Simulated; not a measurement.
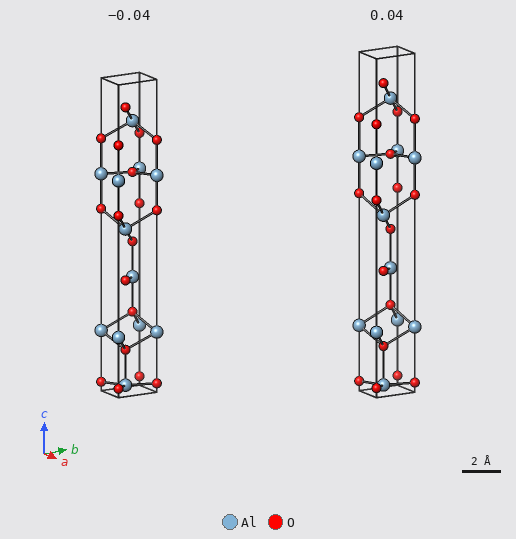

A crystal of Al$_{2}$O$_{3}$ (set up in R3m), held at several strains, with the atoms relaxed (per unit of the tabulated number the cell is strained by 1.0 along c). The picture shows the first and the last member. A ball-and-stick model of the conventional cell (3 times the calculation's cell), seen slightly off an axis. Lengths and directions refer to the drawn axes.

Computed with an electronic-structure code: PBE, built-in PAW. (plane-wave cutoff 420 eV; k-point mesh 9 × 9 × 9; occupations fermi-dirac; smearing width 0.05 eV; no spin polarisation; atoms relaxed in a fixed cell; force threshold 0.01 eV/Å)

```csv
strain,energy (meV/atom)
−0.04,36.04
−0.02,12.73
−0.01,?
0,0.00
0.01,−2.76
0.02,−3.24
0.04,1.85
```

### One row is withheld. What does the calculation give there?

A parabola through three neighbouring rows (−0.02, 0, 0.01) gives, with Lagrange weights, (0.3333)(12.73) + (1.0000)(0.00) + (−0.3333)(−2.76) = 5.16 meV/atom. The calculation gives 5.11 meV/atom. The estimate is 0.05 meV/atom too high. The lowest tabulated energy lies at 0.02, so the unstrained cell isn't a minimum along this strain at this level. From the first member to the last: Al–O 1.881 → 2.070 Å, Al–O 1.855 → 1.965 Å, Al–O 1.966 → 2.009 Å.

The whole series:

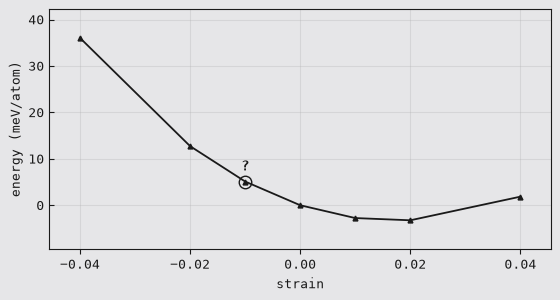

Timing: 7 timed runs behind this (PBE relaxation; inputs of 5 atoms) took 9.9 to 21 s of wall time each (median 13 s), on 2 threads of Arm Neoverse V1. Launch command: `dft run input.yaml --threads 2 --pin off --max-ram 5632MiB --backend cpu --events-out ev --progress --plain --runs-dir out`. The hosts were shared with other jobs. The program was a development build.
